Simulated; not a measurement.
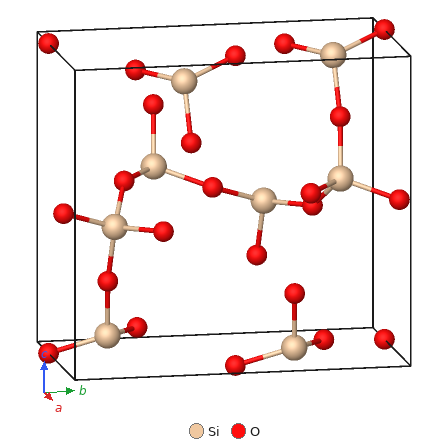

System: SiO₂, space group C222_1 (No. 20). The picture shows the conventional cell.

Structure:
```
Si O
1.0
     4.89659    0.00000   -0.02199
     0.00000    8.13217    0.00000
    -2.42767    0.00000    4.41343
Si O
4 8
Direct
  0.56673 0.93846 0.32769
  0.43327 0.43846 0.67231
  0.23921 0.06404 0.67265
  0.76079 0.56404 0.32735
  0.87077 0.05323 0.43922
  0.12923 0.55323 0.56078
  0.30203 0.00134 0.00026
  0.56823 0.44919 0.43878
  0.34605 0.25124 0.69201
  0.69797 0.50134 0.99974
  0.43177 0.94919 0.56122
  0.65395 0.75124 0.30799
```

Method: volume, enthalpy and cell of a crystal along a series of hydrostatic pressures at zero temperature, keeping its symmetry; changes are against the given cell; the k mesh follows the cell and the gap; plane waves with PAW datasets, Γ-centred k mesh. Level: LDA, no spin polarisation.

wave cutoff 420 eV; occupations Gaussian; k mesh at zero pressure 6×4×6; smearing width at zero pressure 0.02 eV.

Describe the result: the volume change, band gap and change of a against applied pressure. The applied pressure takes the values −1, 0, 1, 4 GPa.

The volume change falls from 8.45 % at applied pressure −1 GPa to −14.59 % at 4 GPa. The band gap stays open and runs from 5.381 eV at applied pressure −1 GPa to 5.782 eV at 4 GPa. The change of a falls from 3.80 % at applied pressure −1 GPa to −7.33 % at 4 GPa.

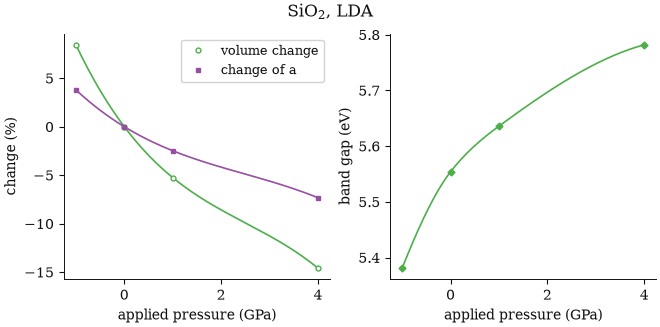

Run times: 4 timed runs behind this (inputs of 12 atoms) needed 41 s to 14 min of wall time each, on 2 threads of AMD EPYC 7R43 (Zen 3) or Intel Xeon at 2.5 GHz (Skylake/Cascade Lake). For example: LDA cell relaxation, 41 s. Launch command: `dft run input.yaml --threads 2 --pin off --max-ram 5120MiB --backend cpu --events-out ev --progress --plain --runs-dir out`. The hosts were shared, so the times are rough. The program was a development build.
